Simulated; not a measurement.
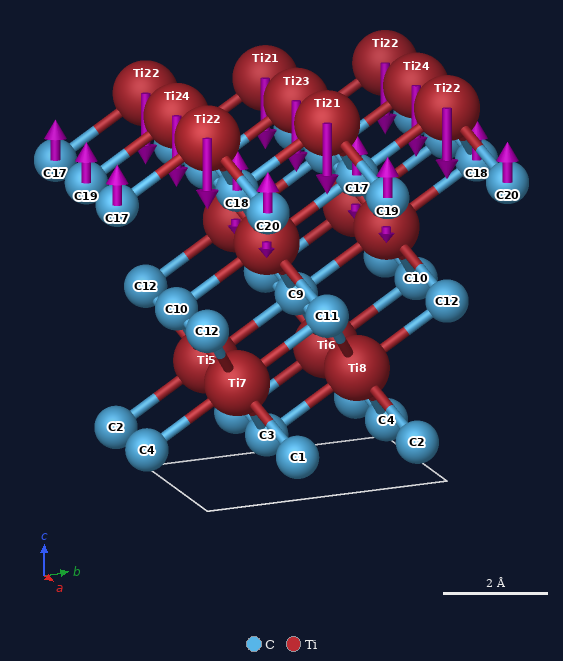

This is a constrained relaxation of a slab of composition TiC (cut from the Fm-3m phase). The starting structure is drawn; purple arrows show the displacements, 10 times their true length.

Style: ball-and-stick. Shown: the cell of the calculation, outlined in the plane, without the vacuum, slightly off an axis.

Case: clean slab, lower planes held. The slab is the (1 1 1) face of TiC. 12 atoms are held fixed.

All numbers below come from DFT PBE, scalar-relativistic, plane waves, PAW. (plane-wave cutoff 420 eV; k-point mesh 4 × 4 × 1; occupations gaussian; smearing width 0.1 eV; no spin polarisation; dipole correction; atoms relaxed in a fixed cell; force threshold 0.03 eV/Å; at most 70 steps)

**Describe the change and its energy.**

The energy falls by 0.762 eV per cell of the calculation in 3 accepted moves (4 points after the start). Largest force component left free by the constraints: 1.7 eV/Å at the start, 0.016 eV/Å at the end. 1 step only repeated the SCF at the same geometry. The largest moves, 0.14 Å, are those of Ti atoms. Largest moves by element: Ti 0.14 Å, C 0.08 Å. The lattice vectors keep their values. Near-neighbour distances that change, for instance: C–Ti 2.166 → 2.048 Å, Ti–Ti 3.064 → 2.977 Å, C–Ti 2.166 → 2.233 Å, Ti–Ti 3.064 → 3.038 Å. Bond angles that change, for instance: Ti–C–Ti 180.0° → 172.7°, C–Ti–C 90.0° → 96.8°, Ti–C–Ti 90.0° → 96.8°. The run took 20 s on 4 threads of AMD EPYC 9R45 96-Core Processor (Zen 5), on a shared host, peak memory 1.7 GiB.
